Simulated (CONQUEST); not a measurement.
Run report: ZrRu, band-structure run

System: ZrRu (P1, 2 atoms in the cell).
Method: Kohn-Sham DFT of a periodic cell, revPBE with D2, PseudoDojo NC PBE, no spin polarisation (CONQUEST 1.3).

The structure derives from an entry of the Crystallography Open Database. It belongs to a series of runs on one base structure; here: atoms moved at random by about 0.1 A.

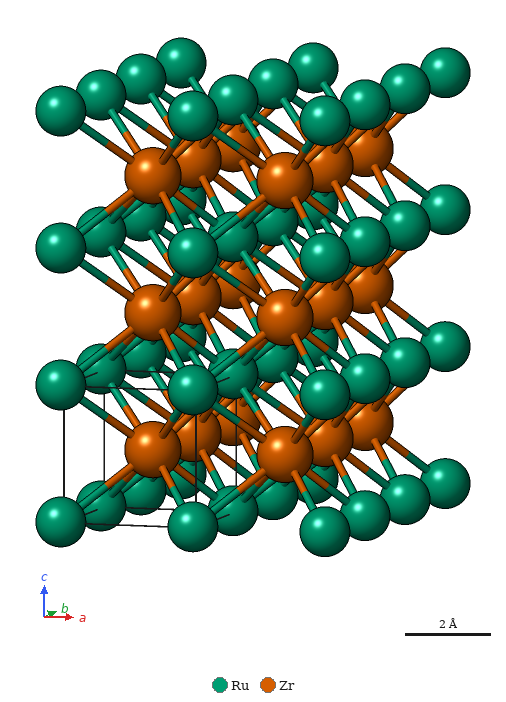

Fig. 1: The structure as given in the input (ball-and-stick view of the cell of the calculation, repeated 2 × 3 × 3, seen slightly off an axis). Near neighbours in the crystal (not all of them lie inside the picture): Ru has 8 Zr at 2.68 to 2.95 Å; Zr has 8 Ru at 2.68 to 2.95 Å.

Results in brief

```tsv
quantity	value
outcome	converged
space group (tolerance 0.01 Å)	P1 (1)
electrons treated	28
Fermi energy of the self-consistent step	−6.615 eV
gap on the band path	0.00 eV
hardware	1 thread of AMD EPYC (Zen 5), 16 GiB of memory available, shared host
wall time	5.8 s
peak memory	0.33 GiB
```

Notes

Further notes kept with the run: read_and_write: Functional in input file differs to pseudopotential but proceeding: 102 101. Points of doubt noted for this run: potential of other functional.

Input
```
IO.Title ZrRu
IO.Coordinates coords.dat
IO.FractionalAtomicCoords F
IO.Iprint 2
IO.Iprint_init 1
General.NumberOfSpecies 2
General.PseudopotentialType hamann
General.FunctionalType 102
General.DifferentFunctional T
General.DFT_D2 T
AtomMove.TypeOfRun static
AtomMove.FullStress T
Grid.GridCutoff 120
DM.SolutionMethod diagon
Diag.MPMesh F
Diag.kT 0.00734986
minE.SCTolerance 1e-6
Diag.SmearingType 1
Diag.MPOrder 1
SC.MaxIters 100
minE.SelfConsistent F
General.LoadRho T
Diag.KspaceLines T
Diag.NumKptLines 6
Diag.NumKpts 10
IO.writeDOS T
%block ChemicalSpeciesLabel
1 101.070 Ru
2 91.220 Zr
%endblock
%block Diag.KpointLines
0.000000 0.000000 0.000000
0.000000 0.500000 0.000000
0.000000 0.500000 0.000000
0.500000 0.500000 0.000000
0.500000 0.500000 0.000000
0.000000 0.000000 0.000000
0.000000 0.000000 0.000000
0.500000 0.500000 0.500000
0.500000 0.500000 0.500000
0.000000 0.500000 0.000000
0.500000 0.500000 0.000000
0.500000 0.500000 0.500000
%endblock
```

Run as:
```bash
Conquest (self-consistent run, then this one in the same folder)
```

Output
```
Simulation cell dimensions:     6.1473 a0 x     6.1473 a0 x     6.1473 a0

      Atomic coordinates (a0)
         Atom         X         Y         Z  Species
            1    5.9890    0.0381    0.0358        1
            2    3.1608    3.2253    3.0274        2
    Using
        This calculation includes non-local pseudopotentials,
         with a maximum core radius of      8.21534024

    Job title: ZrRu
    Job to be run: static calculation

    Ground state search:
      Support functions represented with PAO basis
      1:1 PAO to SF mapping
      Non-spin-polarised electrons
      Solving for the K matrix using diagonalisation
      Using order  1 Methfessel-Paxton smearing

    Integration grid size:     32 x   32 x   32

    Integration grid spacing:  0.192 a0 x 0.192 a0 x 0.192 a0

    Number of species:  2
    --------------------------------------------------------
    |   #  mass (au)  Charge (e)  SF Rad (a0)  NSF  Label  |
    --------------------------------------------------------
    |   1    101.070      16.000        8.260   19  Ru     |
    |   2     91.220      12.000        8.453   19  Zr     |
    --------------------------------------------------------

    The functional used will be GGA revPBE98

           radial cut-off to be used is taken to be max PAO cut-off radius for this species:    7.927485

           greatest ang. mom. for making density from PAOs:  2

           radial cut-off to be used is taken to be max PAO cut-off radius for this species:    8.215340

           greatest ang. mom. for making density from PAOs:  2
    Minimum blocs/proc is      512. Maximum blocs/proc is      512
    set_atom_dens: In set_atomic_density, electrons :      28.000000000000
 matrix_size & matrix_size_padH =           38          38

    Screened ion int: energy:    -115.791118666380 Ha

          Harris-Foulkes Energy            :      -151.830054511392575 Ha
          GroundState Energy (kT --> 0)    :      -151.830272533227344 Ha
          Free Energy (E-TS)               :      -151.830381544144700 Ha
          DFT Total Energy                 :      -151.770876044943890 Ha
          Total number of electrons        :        28.000035012725000
      | Number of electrons      =        28.000035
      |* band energy as 2Tr[K.H] =       -32.345487256841899 Ha
      |  screened ion-ion energy =      -115.791118666380044 Ha
      |  Ha correction           =         1.170157951843225 Ha
      |  XC correction           =        -4.786088103502769 Ha
      | GS Energy with kT -> 0   =      -151.830272533227344 Ha
      | Free Energy as E-TS      =      -151.830381544144700 Ha
      |* Harris-Foulkes energy   =      -151.830054511392575 Ha
      |* DFT total energy        =      -151.770876044943890 Ha
      |  estimated accuracy      =        -0.059178466448685 Ha
    get_E_and_F: Change in energy during last step of electronic optimisation:  0.00000E+00

    BIBLIOGRAPHY: Please consider citing the following references in the conquest.bib file

    CONQUEST:         Bowler2002pt, Miyazaki2004, Nakata2020
    Basis:            Bowler2019
    DM:               Bowler:2006xr
    Pseudopotentials: Hamann2013, Bowler2019
    XC functional:    Zhang1998

    Warnings written to file Conquest_warnings; please check
```
